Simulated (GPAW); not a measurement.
# SnAu (Yuanjiangite) (P6_3/mmc) in GPAW: relaxation of cell and atoms with PBE+D4

Aim: the relaxation of cell and atoms of SnAu (Yuanjiangite) with PBE+D4.

All numbers are computed with GPAW 26.7.0; they aren't measurements. Logs are shortened: lines on timing, memory, paths and dates and some standing lists are left out, and cuts for length are marked. The log counts tension as positive stress, the text compression.

### Step 1. The crystal as given

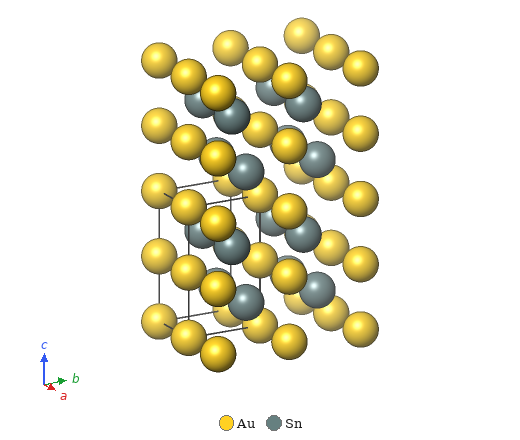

The structure, seen slightly off an axis (gold amber, tin teal).

### Step 2. Relaxation of cell and atoms, PBE+D4

Input file run.py:

```python
from ase.calculators.mixing import SumCalculator
from ase.filters import FrechetCellFilter
from ase.io import read, write
from ase.optimize import LBFGS
from dftd4.ase import DFTD4
from gpaw import GPAW, PW

atoms = read('SnAu.cif')

calc = GPAW(mode=PW(600),
            xc='PBE',
            kpts={'size': (5, 5, 3), 'gamma': True},
            occupations={'name': 'fermi-dirac', 'width': 0.05},
            nbands=43,
            convergence={'density': 1e-05, 'energy': 1e-05},
            maxiter=150,
            txt='gpaw.txt')
atoms.calc = SumCalculator([calc, DFTD4(method='pbe')])
opt = LBFGS(FrechetCellFilter(atoms), trajectory='relax.traj', logfile='-')
done = opt.run(fmax=0.02, steps=100)
calc.write('gs.gpw')
write('result.traj', atoms)
print('Converged:', done)
print('Cell:', atoms.cell.cellpar().round(4))
print('Volume:', round(atoms.get_volume(), 4))
print(atoms.get_scaled_positions().round(5))
```

Input file SnAu.cif:

```cif
data_SnAu
_cell_length_a 4.31400000
_cell_length_b 4.31400000
_cell_length_c 5.51200000
_cell_angle_alpha 90.00000000
_cell_angle_beta 90.00000000
_cell_angle_gamma 120.00000000
_space_group_name_H-M_alt 'P6_3/mmc'
_space_group_name_Hall '-P 6c 2c'
_space_group_IT_number 194
loop_
_space_group_symop_operation_xyz
'x,y,z'
'-x,-y,-z'
'x-y,x,z+1/2'
'-x+y,-x,-z+1/2'
'-y,x-y,z'
'y,-x+y,-z'
'-x,-y,z+1/2'
'x,y,-z+1/2'
'-x+y,-x,z'
'x-y,x,-z'
'y,-x+y,z+1/2'
'-y,x-y,-z+1/2'
'-y,-x,-z+1/2'
'y,x,z+1/2'
'-x,-x+y,-z'
'x,x-y,z'
'-x+y,y,-z+1/2'
'x-y,-y,z+1/2'
'y,x,-z'
'-y,-x,z'
'x,x-y,-z+1/2'
'-x,-x+y,z+1/2'
'x-y,-y,-z'
'-x+y,y,z'
loop_
_atom_site_label
_atom_site_type_symbol
_atom_site_symmetry_multiplicity
_atom_site_Wyckoff_symbol
_atom_site_fract_x
_atom_site_fract_y
_atom_site_fract_z
_atom_site_occupancy
Au1 Au 2 a 0.0000000000 0.0000000000 0.5000000000 1
Sn1 Sn 2 c 0.6666666667 0.3333333333 0.7500000000 1
```

Potentials or basis: GPAW PAW data sets (gpaw-data 1.2.1), pw.

The run is started by

```sh
$ OMP_NUM_THREADS=1 python run.py
```

gpaw.txt:

```text
__  _  _
 | _ |_)|_||  |
 |__||  | ||/\| - 26.7.0

Input parameters:
  mode=PW(ecut=600.0),
  convergence={'density': 1e-05, 'energy': 1e-05},
  kpts=MonkhorstPack(size=(5, 5, 3), gamma=True),
  maxiter=150,
  nbands=43,
  occupations=Occupations(name='fermi-dirac', width=0.05),
  xc=XC(name='PBE')

Diagonalizing LCAO Hamiltonian
Converting LCAO to pw mode

             Sn

       AuSn

       Au

Atoms  # Å, Bohr magnetons
|   | symbol |         x |        y |        z |    initial magnetic moments |
|---|--------|-----------|----------|----------|-----------------------------|
| 0 |     Au |  0.000000 | 0.000000 | 2.756000 | ( 0.0000,  0.0000,  0.0000) |
| 1 |     Au |  0.000000 | 0.000000 | 0.000000 | ( 0.0000,  0.0000,  0.0000) |
| 2 |     Sn |  2.157000 | 1.245345 | 4.134000 | ( 0.0000,  0.0000,  0.0000) |
| 3 |     Sn | -0.000000 | 2.490689 | 1.378000 | ( 0.0000,  0.0000,  0.0000) |

Unit cell  # Å
| periodic |         x |        y |        z |  lengths |     angles |
|----------|-----------|----------|----------|----------|------------|
|      yes |  4.314000 | 0.000000 | 0.000000 | 4.314000 |  90.000000 |
|      yes | -2.157000 | 3.736034 | 0.000000 | 4.314000 |  90.000000 |
|      yes |  0.000000 | 0.000000 | 5.512000 | 5.512000 | 120.000000 |

Number of symmetries: 12
Symmetry operations  # r_c * U_cc + t_c -> r_c
|    | kind |            matrix            |
|----|------|------------------------------|
|  0 |  σ   |  1, 1, 0,  0,-1, 0,  0, 0, 1 |
|  1 |  S6  |  1, 1, 0, -1, 0, 0,  0, 0,-1 |
|  2 |  E   |  1, 0, 0,  0, 1, 0,  0, 0, 1 |
|  3 |  C2  |  1, 0, 0, -1,-1, 0,  0, 0,-1 |
|  4 |  C2  |  0, 1, 0,  1, 0, 0,  0, 0,-1 |
|  5 |  C3  |  0, 1, 0, -1,-1, 0,  0, 0, 1 |
|  6 |  S6  |  0,-1, 0,  1, 1, 0,  0, 0,-1 |
|  7 |  σ   |  0,-1, 0, -1, 0, 0,  0, 0, 1 |
|  8 |  σ   | -1, 0, 0,  1, 1, 0,  0, 0, 1 |
|  9 |  i   | -1, 0, 0,  0,-1, 0,  0, 0,-1 |
| 10 |  C3  | -1,-1, 0,  1, 0, 0,  0, 0, 1 |
| 11 |  C2  | -1,-1, 0,  0, 1, 0,  0, 0,-1 |
[... 200 lines left out ...]
Forces  # eV/Ang
|        x |        y |        z |
|----------|----------|----------|
|  0.00000 | -0.00000 |  0.00000 |  # Au   0
|  0.00000 |  0.00000 |  0.00000 |  # Au   1
| -0.00000 |  0.00000 |  0.00011 |  # Sn   2
|  0.00000 | -0.00000 | -0.00011 |  # Sn   3

Interpolating wave functions to new cell

             Sn

       AuSn

       Au

Atoms  # Å, Bohr magnetons
|   | symbol |         x |        y |         z |    initial magnetic moments |
|---|--------|-----------|----------|-----------|-----------------------------|
| 0 |     Au | -0.000000 | 0.000000 |  2.761345 | ( 0.0000,  0.0000,  0.0000) |
| 1 |     Au | -0.000000 | 0.000000 | -0.000000 | ( 0.0000,  0.0000,  0.0000) |
| 2 |     Sn |  2.160200 | 1.247192 |  4.142019 | ( 0.0000,  0.0000,  0.0000) |
| 3 |     Sn | -0.000000 | 2.494384 |  1.380671 | ( 0.0000,  0.0000,  0.0000) |

Unit cell  # Å
| periodic |         x |        y |         z |  lengths |     angles |
|----------|-----------|----------|-----------|----------|------------|
|      yes |  4.320399 | 0.000000 | -0.000000 | 4.320399 |  90.000000 |
|      yes | -2.160200 | 3.741575 |  0.000000 | 4.320399 |  90.000000 |
|      yes | -0.000000 | 0.000000 |  5.522690 | 5.522690 | 120.000000 |

Number of symmetries: 12
Symmetry operations  # r_c * U_cc + t_c -> r_c
|    | kind |            matrix            |
|----|------|------------------------------|
|  0 |  σ   |  1, 1, 0,  0,-1, 0,  0, 0, 1 |
|  1 |  S6  |  1, 1, 0, -1, 0, 0,  0, 0,-1 |
|  2 |  E   |  1, 0, 0,  0, 1, 0,  0, 0, 1 |
|  3 |  C2  |  1, 0, 0, -1,-1, 0,  0, 0,-1 |
|  4 |  C2  |  0, 1, 0,  1, 0, 0,  0, 0,-1 |
|  5 |  C3  |  0, 1, 0, -1,-1, 0,  0, 0, 1 |
|  6 |  S6  |  0,-1, 0,  1, 1, 0,  0, 0,-1 |
|  7 |  σ   |  0,-1, 0, -1, 0, 0,  0, 0, 1 |
|  8 |  σ   | -1, 0, 0,  1, 1, 0,  0, 0, 1 |
|  9 |  i   | -1, 0, 0,  0,-1, 0,  0, 0,-1 |
| 10 |  C3  | -1,-1, 0,  1, 0, 0,  0, 0, 1 |
| 11 |  C2  | -1,-1, 0,  0, 1, 0,  0, 0,-1 |
[... 197 lines left out ...]
Forces  # eV/Ang
|        x |        y |        z |
|----------|----------|----------|
|  0.00000 |  0.00000 |  0.00000 |  # Au   0
| -0.00000 | -0.00000 |  0.00000 |  # Au   1
|  0.00000 | -0.00000 |  0.00009 |  # Sn   2
| -0.00000 |  0.00000 | -0.00009 |  # Sn   3

Interpolating wave functions to new cell

             Sn

       AuSn

       Au

Atoms  # Å, Bohr magnetons
|   | symbol |         x |         y |         z |    initial magnetic moments |
|---|--------|-----------|-----------|-----------|-----------------------------|
| 0 |     Au |  0.000000 | -0.000000 |  2.792048 | ( 0.0000,  0.0000,  0.0000) |
| 1 |     Au | -0.000000 |  0.000000 | -0.000000 | ( 0.0000,  0.0000,  0.0000) |
| 2 |     Sn |  2.178442 |  1.257724 |  4.188082 | ( 0.0000,  0.0000,  0.0000) |
| 3 |     Sn | -0.000000 |  2.515448 |  1.396014 | ( 0.0000,  0.0000,  0.0000) |

Unit cell  # Å
| periodic |         x |         y |         z |  lengths |     angles |
|----------|-----------|-----------|-----------|----------|------------|
|      yes |  4.356884 |  0.000000 |  0.000000 | 4.356884 |  90.000000 |
|      yes | -2.178442 |  3.773173 | -0.000000 | 4.356884 |  90.000000 |
|      yes |  0.000000 | -0.000000 |  5.584096 | 5.584096 | 120.000000 |

Number of symmetries: 12
Symmetry operations  # r_c * U_cc + t_c -> r_c
|    | kind |            matrix            |
|----|------|------------------------------|
|  0 |  σ   |  1, 1, 0,  0,-1, 0,  0, 0, 1 |
|  1 |  S6  |  1, 1, 0, -1, 0, 0,  0, 0,-1 |
|  2 |  E   |  1, 0, 0,  0, 1, 0,  0, 0, 1 |
|  3 |  C2  |  1, 0, 0, -1,-1, 0,  0, 0,-1 |
|  4 |  C2  |  0, 1, 0,  1, 0, 0,  0, 0,-1 |
|  5 |  C3  |  0, 1, 0, -1,-1, 0,  0, 0, 1 |
|  6 |  S6  |  0,-1, 0,  1, 1, 0,  0, 0,-1 |
|  7 |  σ   |  0,-1, 0, -1, 0, 0,  0, 0, 1 |
|  8 |  σ   | -1, 0, 0,  1, 1, 0,  0, 0, 1 |
|  9 |  i   | -1, 0, 0,  0,-1, 0,  0, 0,-1 |
| 10 |  C3  | -1,-1, 0,  1, 0, 0,  0, 0, 1 |
| 11 |  C2  | -1,-1, 0,  0, 1, 0,  0, 0,-1 |
[... 199 lines left out ...]
Forces  # eV/Ang
|        x |        y |        z |
|----------|----------|----------|
| -0.00000 | -0.00000 |  0.00000 |  # Au   0
|  0.00000 |  0.00000 |  0.00000 |  # Au   1
|  0.00000 | -0.00000 |  0.00001 |  # Sn   2
| -0.00000 |  0.00000 | -0.00001 |  # Sn   3

Interpolating wave functions to new cell

             Sn

       AuSn

       Au

Atoms  # Å, Bohr magnetons
|   | symbol |         x |         y |         z |    initial magnetic moments |
|---|--------|-----------|-----------|-----------|-----------------------------|
| 0 |     Au |  0.000000 | -0.000000 |  2.793225 | ( 0.0000,  0.0000,  0.0000) |
| 1 |     Au | -0.000000 |  0.000000 | -0.000000 | ( 0.0000,  0.0000,  0.0000) |
| 2 |     Sn |  2.179058 |  1.258080 |  4.189848 | ( 0.0000,  0.0000,  0.0000) |
| 3 |     Sn | -0.000000 |  2.516160 |  1.396602 | ( 0.0000,  0.0000,  0.0000) |

Unit cell  # Å
| periodic |         x |         y |         z |  lengths |     angles |
|----------|-----------|-----------|-----------|----------|------------|
|      yes |  4.358116 |  0.000000 |  0.000000 | 4.358116 |  90.000000 |
|      yes | -2.179058 |  3.774239 | -0.000000 | 4.358116 |  90.000000 |
|      yes |  0.000000 | -0.000000 |  5.586450 | 5.586450 | 120.000000 |

Number of symmetries: 12
Symmetry operations  # r_c * U_cc + t_c -> r_c
|    | kind |            matrix            |
|----|------|------------------------------|
|  0 |  σ   |  1, 1, 0,  0,-1, 0,  0, 0, 1 |
|  1 |  S6  |  1, 1, 0, -1, 0, 0,  0, 0,-1 |
|  2 |  E   |  1, 0, 0,  0, 1, 0,  0, 0, 1 |
|  3 |  C2  |  1, 0, 0, -1,-1, 0,  0, 0,-1 |
|  4 |  C2  |  0, 1, 0,  1, 0, 0,  0, 0,-1 |
|  5 |  C3  |  0, 1, 0, -1,-1, 0,  0, 0, 1 |
|  6 |  S6  |  0,-1, 0,  1, 1, 0,  0, 0,-1 |
|  7 |  σ   |  0,-1, 0, -1, 0, 0,  0, 0, 1 |
|  8 |  σ   | -1, 0, 0,  1, 1, 0,  0, 0, 1 |
|  9 |  i   | -1, 0, 0,  0,-1, 0,  0, 0,-1 |
| 10 |  C3  | -1,-1, 0,  1, 0, 0,  0, 0, 1 |
| 11 |  C2  | -1,-1, 0,  0, 1, 0,  0, 0,-1 |
[... 189 lines left out ...]
Stress tensor  # eV/Ang^3
|         x |         y |         z |
|-----------|-----------|-----------|
| -0.020891 |  0.000000 |  0.000000 |
|  0.000000 | -0.020891 |  0.000000 |
|  0.000000 |  0.000000 | -0.021029 |

Forces  # eV/Ang
|        x |        y |        z |
|----------|----------|----------|
| -0.00000 |  0.00000 |  0.00000 |  # Au   0
|  0.00000 | -0.00000 |  0.00000 |  # Au   1
| -0.00000 |  0.00000 |  0.00000 |  # Sn   2
|  0.00000 | -0.00000 | -0.00000 |  # Sn   3

# Writing to gs.gpw (mode='')
```

Wall time 67 s (1 thread of Intel Xeon at 2.80GHz (Skylake/Cascade Lake), shared host); peak memory 0.25 GiB.

Results:

* Free energy: -17.1544 eV
* Relaxed volume: 22.97 Å³/atom
* Relaxed cell: a = 4.358 Å, b = 4.358 Å, c = 5.586 Å, α = 90.00°, β = 90.00°, γ = 120.00°
* Space group after relaxing (to 0.05 Å): P6_3/mmc (No. 194)
* Energy gained by relaxing: 7.8 meV/atom
* Ionic steps: 4
* Pressure after relaxing: 0.0 GPa
* Band gap on the k mesh: none (metal or under the smearing width)
* Dispersion energy per atom: -0.500 eV

The path:
```csv
step,energy change (eV),largest force (eV/Å),pressure (GPa),volume (Å³)
1,0.0000,0.0001,3.30,88.84
2,-0.0086,0.0001,2.79,89.27
3,-0.0314,0.0000,0.09,91.80
4,-0.0314,0.0000,0.00,91.89
```

Final structure:
```yaml
crystal:
  lattice:
    - [4.35812, 0.00000, 0.00000]
    - [-2.17906, 3.77424, 0.00000]
    - [0.00000, 0.00000, 5.58645]
  atoms:
    - { symbol: Au, position: [0.00000, 0.00000, 0.50000] }
    - { symbol: Au, position: [0.00000, 0.00000, 0.00000] }
    - { symbol: Sn, position: [0.66667, 0.33333, 0.75000] }
    - { symbol: Sn, position: [0.33333, 0.66667, 0.25000] }
```

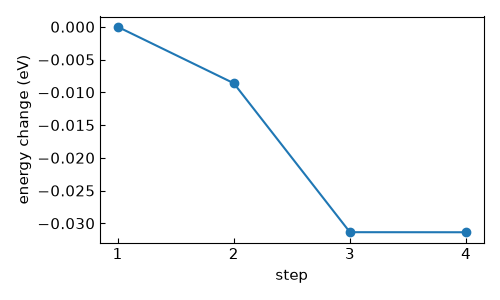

Energy along the run.

Caveat: the k mesh is coarse (spacing up to 0.38 Å⁻¹), so the values aren't converged; with these Cu and Au data sets, volumes or pressures lay over 1.5 % or 2 GPa off other programs in two to four cells of ten; the grids may change between steps; pairwise dispersion overbinds metals, which lowers pressure and volume. Zero-point motion and thermal expansion aren't in these numbers.
